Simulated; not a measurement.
Be

```
CELL_PARAMETERS angstrom
-1.25022 1.25022 -1.25022
0.00000 -15.00259 -15.00259
-1.25022 -1.25022 1.25022
ATOMIC_POSITIONS crystal
Be 0.00000 0.54167 0.75000
Be 0.50000 0.04167 0.75000
Be 0.00000 0.45833 0.25000
Be 0.50000 0.95833 0.25000
Be 0.00000 0.87500 0.75000
Be 0.50000 0.37500 0.75000
Be 0.00000 0.29167 0.25000
Be 0.50000 0.79167 0.25000
Be 0.00000 0.70833 0.75000
Be 0.50000 0.20833 0.75000
Be 0.00000 0.12500 0.25000
Be 0.50000 0.62500 0.25000
```

Space group C2/c; a cell that goes back to a database of computed crystals (as listed there, or changed since), not necessarily the ambient phase; not relaxed (largest force 0.7 eV/Å); computed pressure about 3 GPa in this cell.

These are results of DFT PBE, scalar-relativistic, plane waves, PAW, not measurements.

> What can the converged valence pseudo-density and electron localisation function tell about the bonding?

Be–Be (2.17 Å): ρ is about 0.3 e/Å³ halfway; the ELF peaks at about 0.70 between the atoms.

> Does the calculation give a band gap?

It is metallic or semimetallic at this level of theory: no gap opens.

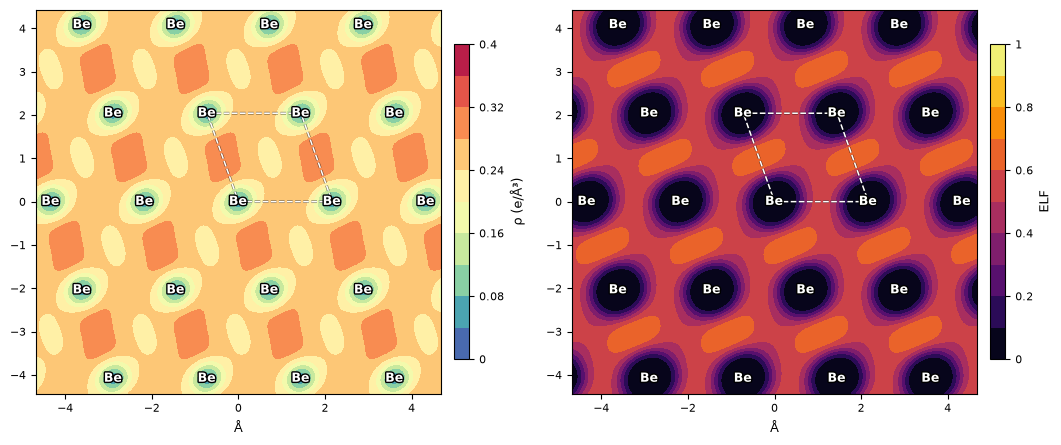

Computed valence pseudo-density and electron localisation function on the (010) plane of the conventional cell, in this order. 

A run of the PBE single point behind this (6 atoms in its input) took 65 s of wall time on 2 threads of Arm Neoverse V1, with a peak memory of 1.4 GiB. The command was `dft run input.yaml --threads 2 --pin off --max-ram 5120MiB --backend cpu --events-out ev --progress --plain --runs-dir out`. The host was shared, and the program was a development build.
